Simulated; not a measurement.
InPd

```cif
data_structure
_symmetry_space_group_name_H-M 'P 1'
_symmetry_Int_Tables_number 1
_cell_length_a 3.3059
_cell_length_b 3.3059
_cell_length_c 3.3059
_cell_angle_alpha 90.000
_cell_angle_beta 90.000
_cell_angle_gamma 90.000
_cell_volume 36.13
loop_
_atom_site_label
_atom_site_type_symbol
_atom_site_fract_x
_atom_site_fract_y
_atom_site_fract_z
_atom_site_occupancy
In1 In 0.00000 0.00000 0.00000 1
Pd1 Pd 0.50000 0.50000 0.50000 1
```

Space group Pm-3m; a structure from a database of computed crystals, not necessarily the ambient phase; started from the database_221 prototype, which need not be the ambient phase; computed without spin polarisation.

Theory: DFT PBE, scalar-relativistic, plane waves, PAW.

What will maps of the valence pseudo-density and electron localisation function show?

Answer. In–Pd (2.86 Å): the density is about 0.24 e/Å³ at the midpoint; the ELF is about 0.25 at the midpoint: no localised pair shows between them.

Does the calculation give a band gap?

Answer. It has no gap at the Fermi level at this level of theory.

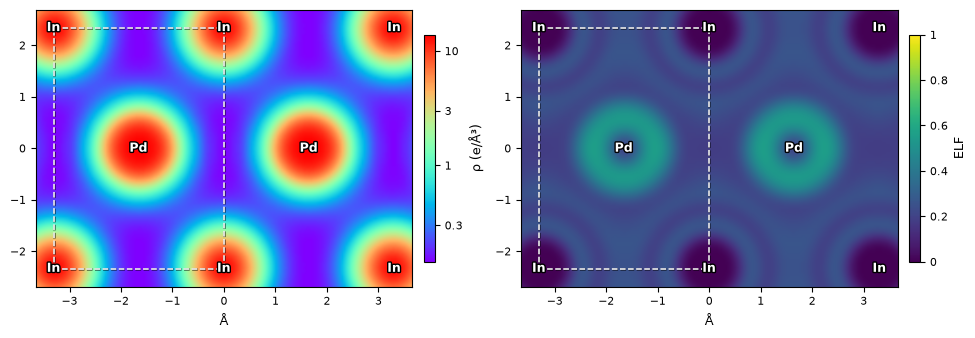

Computed valence pseudo-density and electron localisation function on the (101) plane of the conventional cell, in this order. 

In a PAW calculation such maps are meaningful between the atoms, not at the nuclei.

Time and hardware: the PBE cell relaxation behind this (2 atoms in its input) took 22 s of wall time on one thread of Intel Xeon 6975P-C (Granite Rapids), with a peak memory of 0.47 GiB. The command was `dft run input.yaml --threads 1 --pin off --max-ram 2560MiB --backend cpu --events-out ev --progress --plain --runs-dir out`. The host was shared, so the time is rough. The program was a development build.
